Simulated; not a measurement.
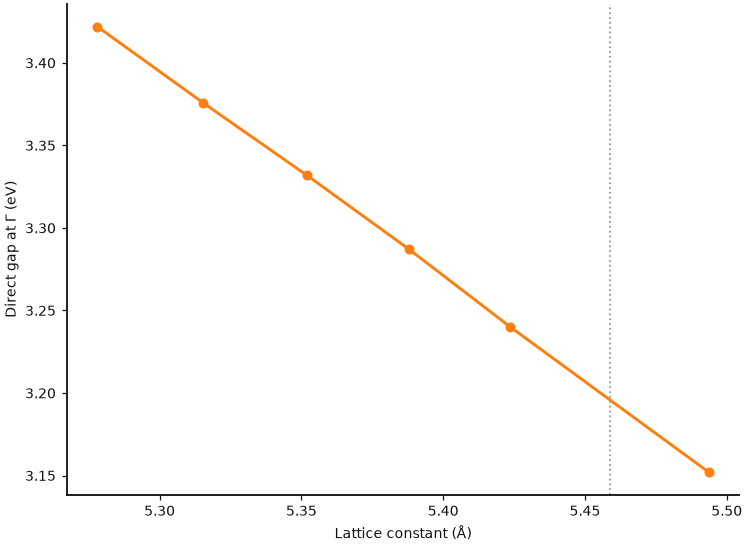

Direct gap at Γ. One run is left out (dotted line).

System: fluorite-type CdF₂, space group Fm-3m, 3 atoms in the primitive cell. The cell is scaled uniformly. Method: LDA, built-in PAW, no spin polarisation, no spin-orbit coupling, 9×9×9 k mesh, 420 eV cutoff, Fermi-Dirac smearing of 0.05 eV.

| cell | Γ (eV) |
| --- | --- |
| a = 5.278 Å | 3.42 |
| a = 5.315 Å | 3.38 |
| a = 5.352 Å | 3.33 |
| a = 5.388 Å | 3.29 |
| a = 5.424 Å | 3.24 |
| a = 5.494 Å | 3.15 |

### Estimate the values at a = 5.459 Å.

A fit through the other points against the logarithm of the volume gives 3.20 eV at Γ (a straight line). The run itself gives 3.20 eV, within 0.01 eV of the estimate.

### What is the deformation potential dE/d ln V?

A straight line against ln V has a slope of −2.2 eV at Γ.

The smallest gap on the k mesh is 3.06, 2.99, 2.91, 2.84, 2.77, 2.70 and 2.64 eV in turn; it lies up to 0.52 eV under the lowest value plotted. The PAW data sets were made with another functional. LDA, GGA and most meta-GGA functionals understate gaps.

Wall time of the runs with 3 atoms in the input: LDA single point (6 runs), 0.38 to 0.49 s each on 2 threads of AMD EPYC 9R45 (Zen 5); LDA band structure, 5.5 s on one thread of Intel Xeon at 2.3 GHz. Each time covers all that its run computed. The hosts were shared with other jobs. The program was a development build.
